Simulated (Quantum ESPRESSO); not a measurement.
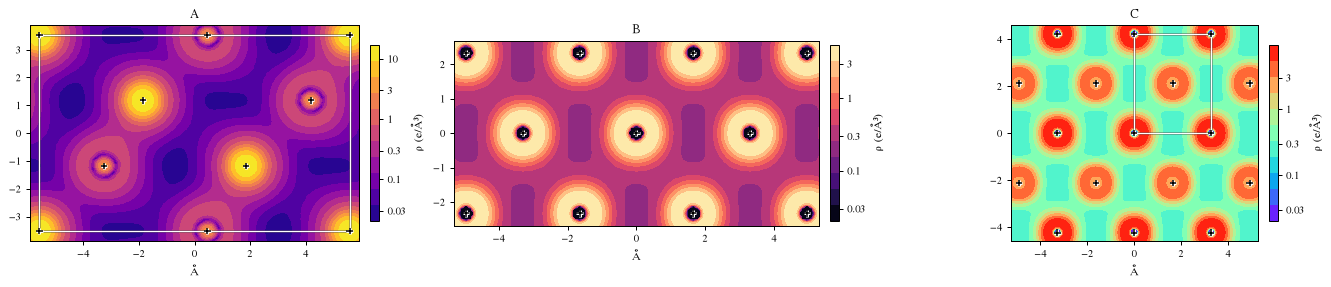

The valence electron density of 3 systems, each on a plane through atoms (crosses mark nuclei in the plane).

The calculation used Kohn-Sham DFT of a periodic cell, PBEsol, GBRV 1.5 PBEsol (Quantum ESPRESSO).

System 1: NbRu, the (010) plane of the standardised cell. Space group C2/m; a cell that goes back to a database of computed crystals (as listed there, or changed since), not necessarily the ambient phase; computed pressure about −11 GPa in this cell.

```
Ru Nb
1.0
     0.00000   -3.27425    0.00000
     4.65787    0.00000    0.00000
    -0.01449    0.00000    4.23709
Ru Nb
2 2
Direct
  0.50000 0.00000 0.50000
  0.00000 0.50000 0.50000
  0.00000 0.00000 0.00000
  0.50000 0.50000 0.00000
```

System 2: Ta, the (011) plane of the conventional cell. Space group Im-3m; computed pressure about −4 GPa in this cell.

System 3: SbAs, the (110) plane of the conventional cell. Space group R3m; a cell that goes back to a database of computed crystals (as listed there, or changed since), not necessarily the ambient phase.

```xyz
6
Lattice="4.0654 0.0000 0.0000 -2.0327 -3.5208 0.0000 0.0000 0.0000 -11.1498" Properties=species:S:1:pos:R:3 pbc="T T T"
Sb    0.0000   -2.3472   -9.9876
Sb    2.0327   -1.1736   -6.2710
Sb    0.0000    0.0000   -2.5544
As    0.0000    0.0000   -8.5954
As    0.0000   -2.3472   -4.8788
As    2.0327   -1.1736   -1.1621
```

### Match each panel to its system.

Panel A is system 3, SbAs: the plane holds Sb and As. Sb–As (2.73 Å): ρ at the midpoint is about 0.4 e/Å³. Panel B is system 2, Ta: the plane holds Ta. Ta–Ta (2.86 Å): ρ at the midpoint is about 0.31 e/Å³. Panel C is system 1, NbRu: the plane holds Ru and Nb. Nb–Ru (2.68 Å): ρ is about 0.39 e/Å³ halfway.

Time and hardware: 3 timed runs behind this (PBEsol single point) took 8.7 to 33 s of wall time each, on 2 MPI ranks of Arm Neoverse V1 or Arm Neoverse V2. The hosts were shared, so the times are rough. Quantum ESPRESSO was version 7.5.
